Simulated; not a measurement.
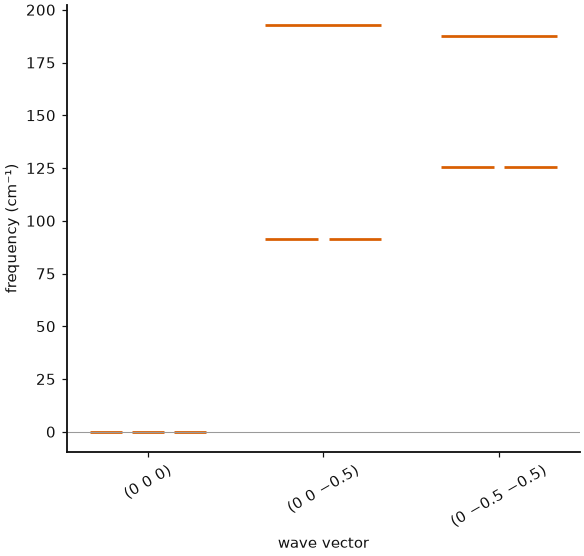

Phonon frequencies at several wave vectors (in fractions of the reciprocal vectors of the given cell) for Pt, space group Fm-3m (No. 225). Imaginary frequencies are drawn as negative.

No frequency is imaginary, so the structure is stable to these displacements at the wave vectors computed. The highest mode among the wave vectors computed lies at 192.8 cm⁻¹, at (0 0 −0.5).

Calculation: harmonic phonon frequencies at the irreducible points of a q mesh with atoms at rest in the given cell, q in fractions of the reciprocal cell vectors, no long-range term at q = 0, imaginary frequencies are negative, the first points where there are many; plane waves with PAW datasets. Level: PBE, no spin polarisation.

- wave cutoff: 420 eV
- k mesh: 20×20×20
- occupations: Fermi–Dirac
- smearing width: 0.15 eV
- volume relative to the relaxed cell: 0.98
- phonon method: linear response
- q mesh: 2×2×2

Structure:
```
CELL_PARAMETERS angstrom
0.00000 1.97379 1.97379
1.97379 0.00000 1.97379
1.97379 1.97379 0.00000
ATOMIC_POSITIONS crystal
Pt 0.00000 0.00000 0.00000
```

Limits of the calculation: metal sensitive to the k mesh.

Time and hardware: the PBE phonon run behind this took 65 s of wall time on one thread of Intel Xeon Platinum 8488C (Sapphire Rapids), with a peak memory of 1.3 GiB. The command was `dft run input.yaml --threads 1 --pin off --max-ram 3072MiB --backend cpu --events-out ev --progress --plain --runs-dir out`. The host was shared with other jobs. The program was a development build.
